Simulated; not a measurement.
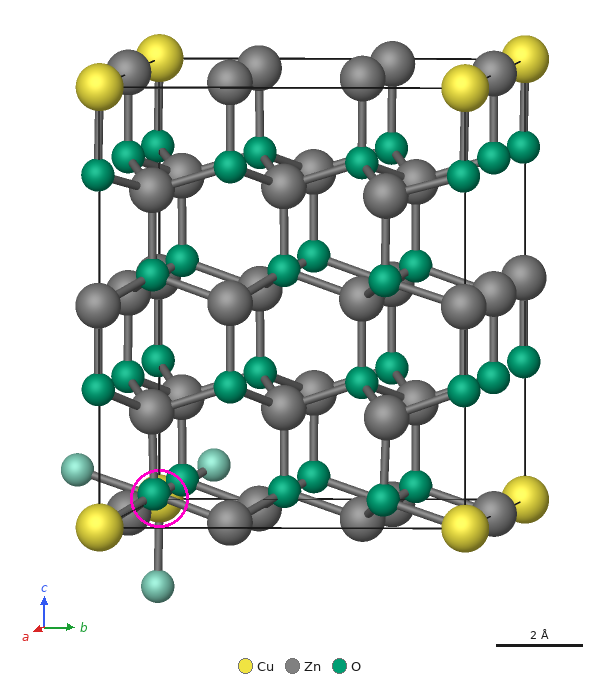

A ball-and-stick picture of a crystal structure, seen slightly off an axis. The cell (the run's own, in a reduced setting) is drawn as a box. The neighbours of the ringed atom that lie outside the box are added in fainter colours.

Unit-cell dimensions: a = 6.50 Å, b = 8.60 Å, c = 10.41 Å, α = 90.00°, β = 90.00°, γ = 100.89°.

Bonding distances used: Cu–O up to 2.57 Å, O–Zn up to 2.44 Å (cut-off distances).

The composition is Zn23CuO24.

Q: Give the coordination environment of Zn.

A: Each Zn has four O in a tetrahedral arrangement at about 1.9 to 2.0 Å.

Q: What is the dimensionality of the bonded network?

A: The bonds build a three-dimensional framework.

The structure was taken from a measured structure from the Crystallography Open Database, repeated into a supercell with a point defect put in. The atoms were relaxed in a fixed cell with DFT, PBE, plane-wave PAW, scalar-relativistic.

At this level of theory the cell isn't at rest (compressed, at 5 GPa), so its distances can differ from those at equilibrium, the more so the softer the solid.

Time and hardware: a run of the calculation behind this (48 atoms in its input) needed 5.2 min on 4 threads of Arm Neoverse V1, with a peak memory of 3.9 GiB. The command was `dft run input.yaml --threads 4 --pin off --max-ram 8192MiB --backend cpu --events-out ev --progress --plain --runs-dir out`. The host was shared, and the program was a development build.
